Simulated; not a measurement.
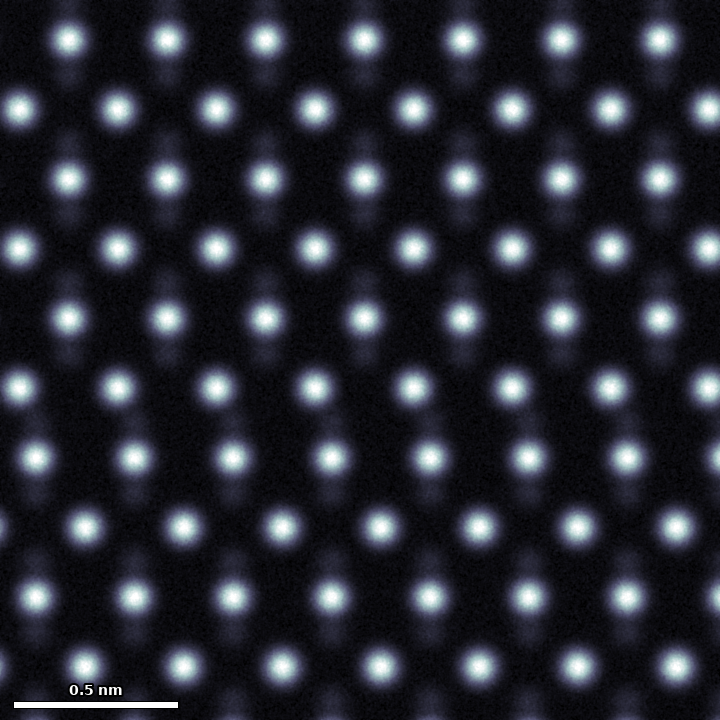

Dark-field STEM-like image of Cu2O (Pn-3m, No. 224) along [110]. Simulated incoherent Z contrast: every atom adds Z^1.6 spread by a probe of 0.69 Å full width; channelling and multiple scattering are left out. The display is stretched by a gamma of 0.65; percentages refer to the linear signal. Shot noise was added.

One planar defect was built into the perfect crystal by geometry alone, without relaxation. Host structure: a calculation's starting geometry.

**Find the planar defect and say what kind it is.**

A planar fault (a stacking fault or antiphase boundary) runs horizontally about 12 Å below the top edge. The part above it is shifted along the boundary by 1/3 of the 3.01 Å repeat of the rows (1.0 Å to the right, the same as 2.0 Å to the left); both parts keep the same orientation.

Run time: the run behind this (12 atoms in its input) took 15 s on 4 threads of Arm Neoverse V1. The host was shared, so the time is rough. The program was a development build.
